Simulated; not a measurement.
Geometry relaxation, with input and output: ZnS

ZnS (P6₃mc, 4 atoms in the cell), computed with DFT with r2SCAN, PAW plane waves, no spin polarisation.

The structure derives from an entry of the Crystallography Open Database.

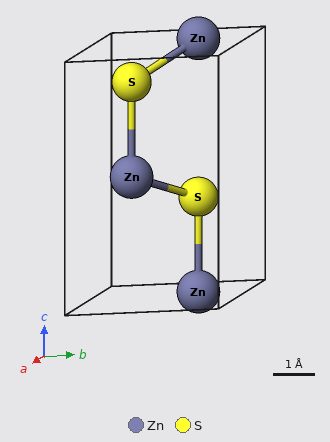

Fig. 1: The input geometry (ball-and-stick view of the cell of the calculation, seen slightly off an axis). Near neighbours in the crystal (not all of them lie inside the picture): Zn has 4 S at 2.38 Å; S has 4 Zn at 2.38 Å.

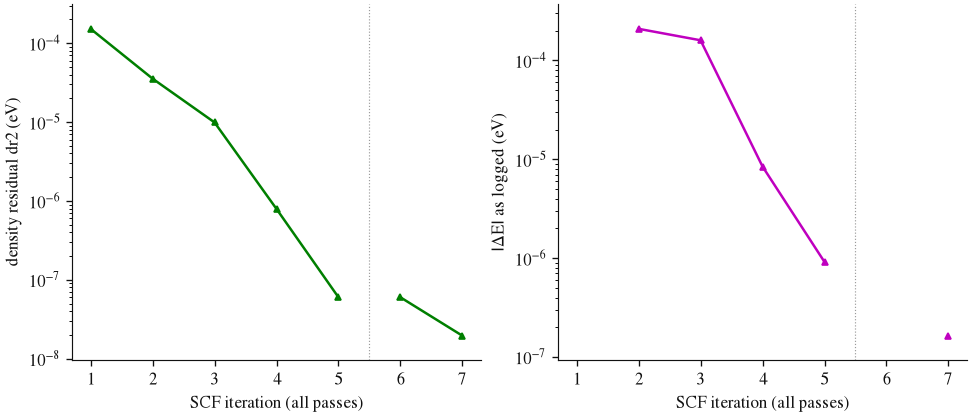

Fig. 2: Convergence of the self-consistent field: density residual dr2 and size of the energy change against the SCF iteration. Dotted lines part the SCF passes that the log prints in full.

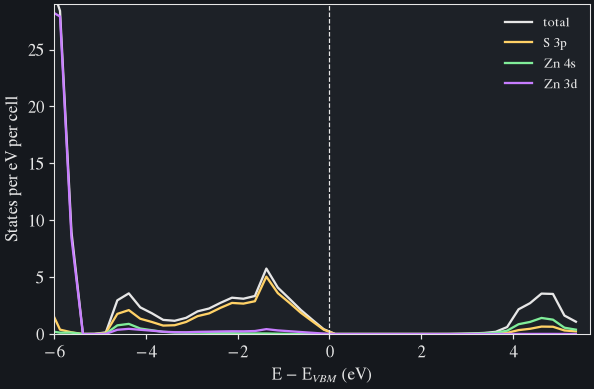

Fig. 3: Density of states (projected on Löwdin-orthogonalised atomic shells), with energies from the valence-band top. There is a gap of 2.52 eV on the k-point mesh.

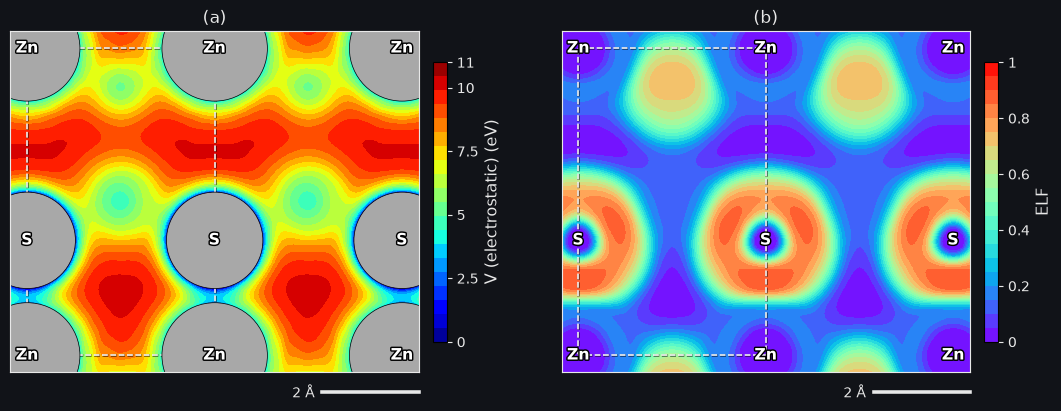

Fig. 4: (a) electrostatic potential (local pseudopotential plus Hartree) felt by an electron; (b) ELF on the (100) plane of the conventional cell. Grey discs, where drawn, cover atomic cores. The plane passes through Zn and S nuclei. Zn–S (2.38 Å): the ELF is about 0.60 at the midpoint. Outside the cores the potential energy rises away from the atoms and is highest about 2.2 Å from the nearest atoms; outside the discs it spans about 9 eV, and its zero is arbitrary. In a PAW calculation such maps are meaningful between the atoms, not at the nuclei.

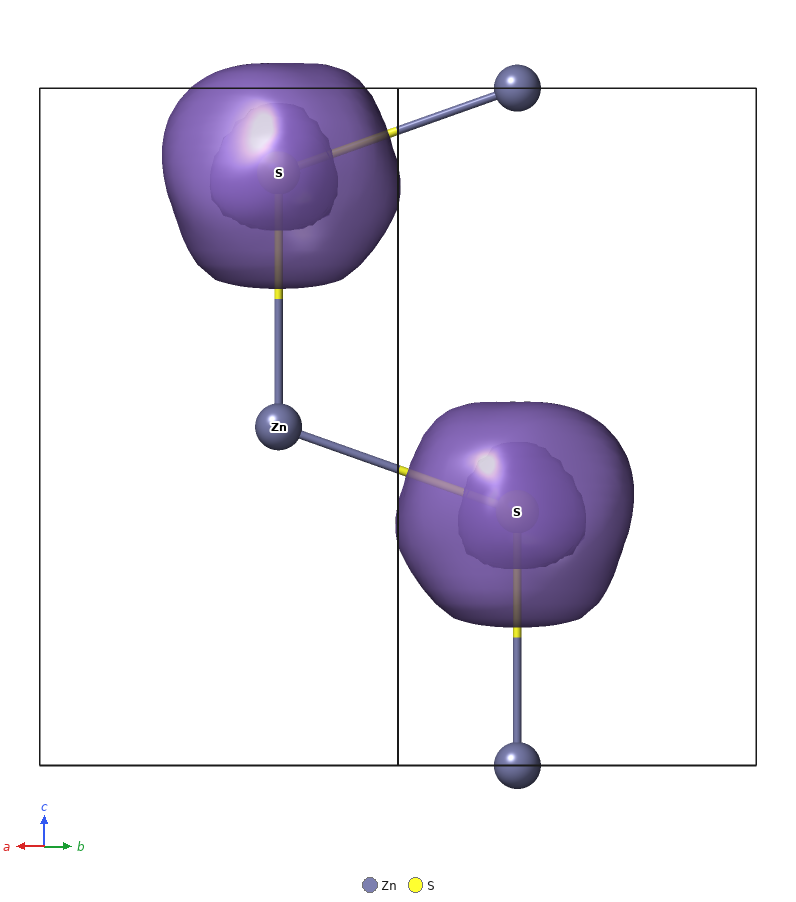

Fig. 5: Isosurface of the electron localisation function at 0.75 (purple), seen along [110]. Core shells and regions of very low density are left out. Sticks mark near contacts. The outline is the cell set on symmetry axes. Values along some short contacts: Zn–S (2.38 Å): the ELF is about 0.60 at the midpoint.

These pictures come from the run below.

## Input file
```yaml
crystal:
  lattice:
    - [3.87976658, 0.0, 0.0]
    - [-1.93988329, 3.35998118, 0.0]
    - [0.0, 0.0, 6.35416189]
  atoms:
    - { symbol: Zn, position: [0.3333, 0.6667, 0.0] }
    - { symbol: Zn, position: [0.6666, 0.3333, 0.5] }
    - { symbol: S, position: [0.3333, 0.6667, 0.3748] }
    - { symbol: S, position: [0.6666, 0.3333, 0.8748] }
  symmetry: { tolerance: 0.0003 }
kpoints:
  mp_grid: { grid: [12, 12, 4], shift: [0, 0, 0] }
magnetization:
  spin_polarized: false
scf:
  occupations: { method: cold, width: 0.022 }
  lower_state_search: "off"
hamiltonian:
  pseudopotentials: { kind: paw }
  xc: r2scan
basis:
  ecutwfc: 500
  fft_grid_basis: typed
relax:
  max_steps: 40
output:
  forces: true
  stress: true
  eigenvalues: true
  bader: true
  populations: true
  elf: true
  write_potential: true
  volumetric_format: npy
  dos:
    e_range: [-12, 8]
    de: 0.05
    projected: { site_lists: { S: [S], Zn: [Zn] } }
  write_density: true
checkpoint:
  read: saved_state
```

Launch command:
```bash
dft run input.yaml --threads 2 --pin off --max-ram 2560MiB --backend cpu --events-out ev --progress --plain --runs-dir out
```

## What the program printed
```
Warning: the atoms were moved onto the symmetric positions of the space group found under crystal.symmetry.tolerance 3.0e-4 (fractional; no operation is sought that the atoms, as they stand in a round, miss by more than twice it, and no atom is moved by as much as it), and the run uses the moved positions. Before a round's move an operation carried an atom to 1.94e-4 Å from where it should land, the largest such distance. Atom 0 (counting from 0) moved farthest, by 2.24e-4 Å; the longest move in fractions of the cell, of whichever atom, is 0.24 of the tolerance, in 1 round. To run the atoms as typed, lower crystal.symmetry.tolerance until the operations that they miss are no longer found, or set crystal.symmetry.detect: false (a key that needs symmetry detection or time reversal refuses this as the deck is read). The positions used, in the order of the run's atom list: position: [0.3333333333333333, 0.6666666666666666, 0.0]; position: [0.6666666666666667, 0.3333333333333333, 0.5]; position: [0.3333333333333333, 0.6666666666666666, 0.3748]; position: [0.6666666666666667, 0.3333333333333333, 0.8748]; The lattice was moved too: crystal.lattice misses the space group found at crystal.symmetry.tolerance 3.0e-4 in a digit that the deck types, which is why this is a warning: making the lattice exact moves one of its numbers by a whole unit of that number's last typed decimal, or more. The operation that it misses by the most changes a squared length by the fraction 2.45e-6. The run uses the lattice that is a stretch of the typed one, with no rotation, onto the one that keeps every operation to a double's rounding (on a very oblique basis the stretch itself rounds by more); the deck's lattice vector that moved farthest moved by 2.75e-6 Å. To run the lattice as typed, set crystal.symmetry.tolerance under 2.45e-6, the least fraction by which an operation that the lattice misses changes a squared length (the same key also sets how far an atom may lie from its image, so lowering it can lose operations that the atoms keep only within it), or set crystal.symmetry.detect: false, as for the atoms. crystal.lattice made exact, in Å and degrees: [[3.8797693287460504, 0.0, 0.0], [-1.9398846643730252, 3.3599787995177786, 0.0], [0.0, 0.0, 6.35416189]]. Pasted over the deck's crystal.lattice, beside positions in fractional coordinates, it runs the same cell (given as lengths and angles, that cell in the form's own orientation, a rigid turn of the misfit's size from the one run here, for which a checkpoint.post_process_only pass over this run's state can be refused: where this run relaxes nothing, give such a pass this deck's own crystal.lattice, as typed; behind a relaxation, as crystal.lattice, the state's own cell, identity.cell in its checkpoint.json), and a matrix so pasted ends this notice, except on a very skew basis of the lattice, where the rounding of the pasted numbers themselves can read as a misfit: the cell is then moved again, and that move is told again. The lattice as run is in this notice's lattice.as_run_ang field (Run.prep()["deck_notices"] in Python, the deck_notice line of an events file, deck_notices of dft run --dry-run=json, or deck_notices in record.json in the deck's checkpoint.write directory).
Warning: output.stress: scf.convergence.dr2_threshold = 1e-7 eV (the SCF's general default) is looser than the 4e-10 eV advised for a printed stress (1e-10 eV for each atom of the cell: 4). What an SCF threshold leaves in a stress goes as its square root, and in the free energy as the threshold itself, and one threshold admits the most on a small cell: of the crystals measured, under no hybrid functional and no lock of the moments, on runs that ended without the residual-converged pass, on stresses that held no estimate of that error, the worst erred by over 100 MPa in a component at 1e-7 eV an atom and by under 5 at 1e-10. Every solve of this run answers to scf.convergence.dr2_threshold, and the tensor of one is reported: a single SCF on the reported geometry and on this run's grids (its basis.xc_grid and basis.ecutrho_ratio typed), with scf.convergence.dr2_threshold at 4e-10 eV or tighter, prints it and tightens no other solve. Else set scf.convergence.dr2_threshold to 4e-10 eV or tighter. The threshold is an SCF's pass mark: one that does not reach it within its budget of iterations ends unconverged, or closes short of it on a stop that the run arms, and scf.convergence.dr2_threshold's page says what that costs each kind of run
Engine: dft, aarch64-unknown-linux-gnu
Pseudopotentials: kind: paw
Pseudopotential: Zn, paw, valence charge 12, recommended cutoff 500 eV (meta_gga), Zn.paw
Pseudopotential: S, paw, valence charge 6, recommended cutoff 500 eV (meta_gga), S.paw
Functional definition: r2SCAN
  parameter k0 = 0.174
  parameter k1 = 0.065
  parameter a1 = 4.9479
  exchange = r2scan_x(k0 = k0, k1 = k1, a1 = a1)
  correlation = r2scan_c
Crystal: 4 atoms, lattice volume = 82.832 Å³
Basis set: ecut = 500 eV, 2093 PW (Γ), exchange–correlation on 120×120×192 points (64 copies of the dense FFT grid, shifted against one another)
Bands: 22, of which v1, the nominal top of the filled ones, is band 18 counted from 1 (17 counted from 0)
Symmetry: 12 space group operations
Space group: P63mc (ITA 186), of the structure as read, at distance tolerance 1.3e-3 Å
k-points: 57 of 576 (time reversal used)
Non-local potential: Zn, projectors of the file, l = 0: 2, l = 1: 2, l = 2: 3, l = 3: 1
Non-local potential: S, projectors of the file, l = 0: 2, l = 1: 2, l = 2: 2
PAW form: soft (Blöchl's): semilocal exchange-correlation on the pseudo side does not see the compensation charge
PAW frozen core: Zn, regenerated for the run's functional (the file was generated under x = pbe(κ = 0.804, μ = 0.2195149727645171), c = pbe(β = 0.06672455060314922))
PAW frozen core: S, regenerated for the run's functional (the file was generated under x = pbe(κ = 0.804, μ = 0.2195149727645171), c = pbe(β = 0.06672455060314922))
PAW one-centre angular grid: Zn, 590 points (default); XC on 261 of its mesh's 2673 points in the sphere
PAW one-centre angular grid: S, 302 points (default); XC on 160 Gauss nodes
Initial density: read from a saved state, or passed on in memory by an earlier SCF of this step, an earlier step, the calling program or the single point that the run made first
Initial wavefunctions: pseudopotential atomic-orbital guess
Functional: x = r2scan, c = r2scan; τ floored in thin density (d = 2e-4 eV/Å³)
iter 1 solved again at ethr=4.66e-7 eV; its pass at ethr=3.10e-3 eV (dr2=1.68e-4 eV) is discarded
SCF iter   1: F=—  HF=-8466.833623 eV  |F-HF|=—  |Δ(HF+E_count)|=         —  Δρ=9.64e-4  dr2=1.52e-4  dr2_τ=6.69e-4  ethr=4.66e-7  ⟨swp⟩=3.0  Hψ=9493  notcnv=0
preconditioner: auto → Resta (q_TF=auto, 2.375 Å⁻¹)  ε∞=5.9  [insulator: Δε(μ)=2.522 eV  Ē_g=11.026 eV  σ=0.022 eV  W_gap=1.00  n_scr=22 (ndim 8)  ℏωp=24.5 eV  f_vac=0.044  D(μ)=0.00/eV (n_scr^D=0)  ε∞_Penn≈5.9]
SCF iter   2: F=—  HF=-8466.833832 eV  |F-HF|=—  |Δ(HF+E_count)|=   2.09e-4  S|Δr|=    0.00e0  Δρ=4.91e-4  dr2=3.55e-5  dr2_τ=1.65e-5  ethr=4.21e-7  ⟨swp⟩=2.0  Hψ=2508  notcnv=0
SCF iter   3: F=—  HF=-8466.833992 eV  |F-HF|=—  |Δ(HF+E_count)|=   1.60e-4  S|Δr|=    0.00e0  Δρ=1.64e-4  dr2=9.89e-6  dr2_τ=1.05e-6  ethr=9.87e-8  ⟨swp⟩=2.0  Hψ=2280  notcnv=0
SCF iter   4: F=—  HF=-8466.834000 eV  |F-HF|=—  |Δ(HF+E_count)|=   8.45e-6  S|Δr|=    0.00e0  Δρ=3.31e-5  dr2=7.91e-7  dr2_τ=2.49e-8  ethr=2.75e-8  ⟨swp⟩=2.0  Hψ=2192  notcnv=0
SCF iter   5: F=-8466.834001 eV  HF=-8466.834001 eV  |F-HF|=1.82e-7  |Δ(HF+E_count)|=   9.15e-7  S|Δr|=    0.00e0  Δρ=1.33e-5  dr2=5.99e-8  dr2_τ=1.76e-8  ethr=2.78e-10  ⟨swp⟩=6.6  Hψ=8948  notcnv=0
SCF 1 converged in 5 iterations: F = -8466.834001 eV  dr2 = 5.99e-8
  greatest PAW one-centre occupation: 0.983 electrons in one spin orbital (limit 2), on the Zn atom at site 0 (counted from 0), in its partial waves of l = 2
relax step   1: F+E_penalty+E_count = -8466.83400119 eV  Δ(F+E_penalty+E_count) = +0.000e0 eV  max|allowed force component| = 3.163e-3 eV/Å  Δτ_max = 0.0000 Å  (5 SCF iters, accepted)
Initial density: handed on by an earlier stage of this run
Initial wavefunctions: those handed on with the density
iter 1 solved again at ethr=1.66e-10 eV; its pass at ethr=3.10e-3 eV (dr2=5.99e-8 eV) is discarded
SCF iter   1: F=—  HF=-8466.834001 eV  |F-HF|=—  |Δ(HF+E_count)|=         —  Δρ=1.33e-5  dr2=5.99e-8  dr2_τ=1.76e-8  ethr=1.66e-10  ⟨swp⟩=1.0  Hψ=5561  notcnv=0
preconditioner: auto → Resta (q_TF=auto, 2.375 Å⁻¹)  ε∞=5.9  [insulator: Δε(μ)=2.523 eV  Ē_g=11.022 eV  σ=0.022 eV  W_gap=1.00  n_scr=22 (ndim 8)  ℏωp=24.5 eV  f_vac=0.045  D(μ)=0.00/eV (n_scr^D=0)  ε∞_Penn≈5.9]
SCF iter   2: F=-8466.834001 eV  HF=-8466.834001 eV  |F-HF|=3.66e-8  |Δ(HF+E_count)|=   1.64e-7  S|Δr|=    0.00e0  Δρ=6.97e-6  dr2=1.95e-8  dr2_τ=2.32e-9  ethr=1.66e-10  ⟨swp⟩=7.5  Hψ=7652  notcnv=0
SCF 2 converged in 2 iterations: F = -8466.834001 eV  dr2 = 1.95e-8
SCF converged after 2 iterations
Stability not checked: this state was not tested for a lower state beside it, because cold or Methfessel-Paxton smearing, or corrected tetrahedra, fill the levels in a way that the test cannot read (fill_not_monotonic; see scf.lower_state_search)
Free energy (F): -8466.834001 eV
Harris-Foulkes:  -8466.834001 eV  (|F-HF|=3.66e-8)
Internal energy: -8466.834001 eV  (E = F + TS)
E sigma→0 (E₀):  -8466.834001 eV
Fermi energy:    6.185064 eV
Step filling:    the computed levels leave a gap of 2.5227 eV = 114.7 smearing widths at the electron count; against every level under it full and every level over it empty, smearing changes F+E_penalty+E_count by +0.00e0 meV and its σ→0 estimate by +0.00e0 meV
--- Per-component energies (eV) ---
  E_band       = -21.591130
  E_kinetic    = 472.265682
  E_local      = -4162.148270  (includes V_loc(G=0)·N_el)
  E_nonlocal   = 1294.279777
  E_hartree    = 1744.091210
  E_xc         = -429.862485
  E_vxc        = -294.059578  (∫ρ·V_xc dr)
  E_paw        = -4921.292380  (= ΣΔE_a)
  E_vpaw       = -834.676268  (= ΣTr[D̂ρ^β])
  E_aug_tail   = -0.000118  (compensation charges beyond the density's cutoff)
  E_vtau       = 14.564591  (kinetic-family band-sum trace: ∫τ·v_τ [+ j·A + Jᵃ·Aᵃ] dr)
  E_ewald      = -2463.582645
  E_core_change = -0.584771  (= ΣΔE_core)
  E_smearing   = -0.000000  (= −TS)
  E_closure    = 0.000000  (closes the sum)
  Σ components = -8466.834001   (vs F -8466.834001, Δ=0.00e0)
--- Forces (eV/Å), atoms counted from 1 ---
  atom   1  Zn     0.00000000    -0.00000000    -0.00314741
  atom   2  Zn     0.00000000     0.00000000    -0.00314741
  atom   3  S      0.00000000    -0.00000000     0.00314735
  atom   4  S     -0.00000000     0.00000000     0.00314735
  max |Σ_I F_I| component: 1.24e-7 eV/Å
--- Stress (GPa, compression-positive) ---
       -3.878063       0.000000      -0.000000
        0.000000      -3.878063       0.000000
       -0.000000       0.000000      -3.823275
  P = ⅓ Tr σ = -3.8598 GPa (-38.598 kbar)
--- Band table (eV; the first three rows and the last of 57) ---
  k-point 0: bands = ["-8.4518", "-7.5875", "-1.4131", "-1.4028", "-1.4028", "-1.3225", "-1.3225", "-0.9754", "-0.9754", "-0.9087", "-0.9087", "-0.7597", "-0.1820", "4.0659", "4.0659", "4.8416", "4.9082", "4.9082", "7.4308", "8.4001", "11.7154", "11.7154"]
  k-point 1: bands = ["-8.3408", "-7.7326", "-1.4121", "-1.3942", "-1.3942", "-1.3376", "-1.3376", "-1.1379", "-0.9633", "-0.9633", "-0.9160", "-0.9160", "0.6754", "3.8051", "4.1810", "4.1810", "4.7756", "4.7756", "8.2951", "8.5524", "11.6624", "11.8058"]
  k-point 2: bands = ["-8.0535", "-8.0535", "-1.3691", "-1.3691", "-1.3691", "-1.3691", "-1.3624", "-1.3624", "-0.9373", "-0.9373", "-0.9373", "-0.9373", "2.1542", "2.1542", "4.4697", "4.4697", "4.4697", "4.4697", "8.8272", "8.8272", "12.1058", "12.1058"]
  k-point 56: bands = ["-7.3635", "-7.3635", "-1.2630", "-1.2630", "-1.2390", "-1.2390", "-1.0354", "-1.0354", "-0.9738", "-0.9738", "-0.6459", "-0.6459", "0.3544", "0.3544", "2.0346", "2.0346", "3.6415", "3.6415", "9.8203", "9.8203", "11.6208", "11.6208"]
--- Relaxed structure (1 steps of the walk, 1 accepted, 0 SCFs on fresh bases) ---
  F+E_penalty+E_count = -8466.83400119 eV   max|allowed force component| = 3.163e-3 eV/Å
  atoms:
    - { symbol: Zn, position: [0.33333333333333337, 0.6666666666666667, 0.0] }
    - { symbol: Zn, position: [0.6666666666666667, 0.33333333333333337, 0.5] }
    - { symbol: S, position: [0.33333333333333337, 0.6666666666666667, 0.3748000000000001] }
    - { symbol: S, position: [0.6666666666666667, 0.33333333333333337, 0.8748] }
--- Löwdin populations: 4 sites ---
  site symbol       q [e]
     0     Zn     10.7020
     1     Zn     10.7020
     2      S      7.1138
     3      S      7.1138
  spilling = 0.010233 (of n_electrons = 36.000000)
--- Bader charges: 4 sites ---
  site symbol  charge [e]  shift [e]
     0     Zn      0.9742     0.0029
     1     Zn      0.9742     0.0029
     2      S     -0.9742     0.0029
     3      S     -0.9742     0.0029
  estimated error of the sums over rays = 3.7e-4 e
```

## Key numbers

```json
{"quantity": "outcome", "value": "converged"}
{"quantity": "space group (tolerance 0.01 Å)", "value": "P6₃mc (186)"}
{"quantity": "electrons treated", "value": "36"}
{"quantity": "free energy", "value": "−8466.8340 eV"}
{"quantity": "Fermi energy", "value": "6.185 eV"}
{"quantity": "gap on the k-point mesh", "value": "2.52 eV"}
{"quantity": "pressure", "value": "−3.86 GPa"}
{"quantity": "final volume", "value": "82.83 Å³"}
{"quantity": "largest force (length of the vector)", "value": "0.003 eV/Å"}
{"quantity": "hardware", "value": "2 threads of Arm Neoverse N1, 16 GiB of memory available, shared host"}
{"quantity": "wall time", "value": "66 s (CPU time 2.2 min)"}
{"quantity": "peak memory", "value": "0.58 GiB"}
```

## Notes

The input already met the tolerances, so nothing moved. The program warns: the SCF threshold is looser than advised for the printed stress; the structure was made exactly symmetric.

## Remarks

The program warns: the SCF threshold is looser than advised for the printed stress; the structure was made exactly symmetric.
